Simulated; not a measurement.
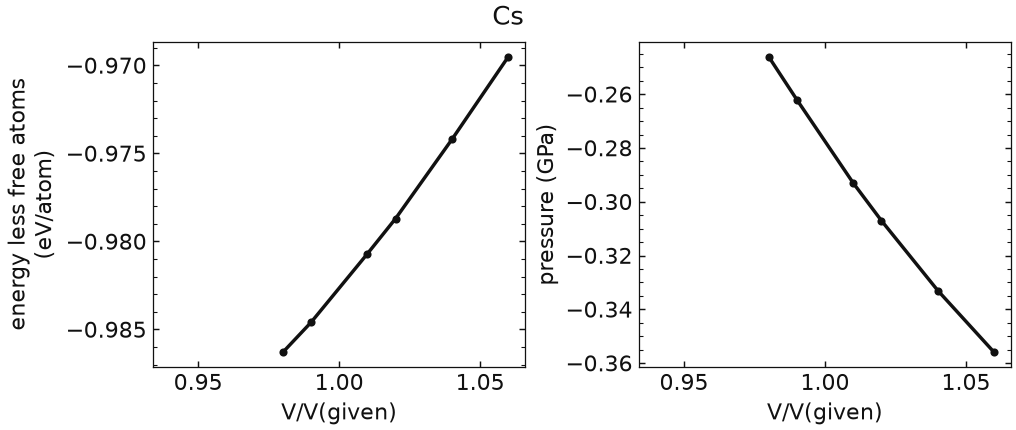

The figure shows the energy less free atoms and pressure against V/V(given) for Cs, space group Im-3m (No. 229).

Cell as given: a = 5.235 Å, b = 5.235 Å, c = 5.235 Å, α = 109.47°, β = 109.47°, γ = 109.47°; 1 atom.

How it was computed, with an electronic-structure code: periodic Kohn-Sham DFT of a crystal at fixed atoms, scaled to the stated factor times the given cell; pressure positive in compression, energy less spherical unpolarised free atoms. Level: LDA.

method all-electron LAPW; relativity scalar; k mesh 9×9×9; occupations Fermi–Dirac; smearing width 0.05 eV; basis error target 1 (meV/atom); nucleus Gaussian.

V(given) is 110.45 Å³/atom.

The points at V/V(given) 0.94 and 0.96 are left out of the plot. What values does the calculation give there?

```tsv
V/V(given)	energy less free atoms (eV/atom)	pressure (GPa)
0.94	-0.9921	-0.172
0.96	-0.9895	-0.211
```

Note: no spin-orbit coupling on heavy atoms; the volumes run don't bracket the minimum of the energy, so any equilibrium value is extrapolated.

Run times: 8 timed runs behind this needed 2.6 to 3.3 s of wall time each (median 2.7 s), on one thread of Arm Neoverse V1. Launch command: `dft run input.yaml --threads 1 --pin off --max-ram 3072MiB --backend cpu --events-out ev --progress --plain --runs-dir out`. The hosts were shared, and the program was a development build.
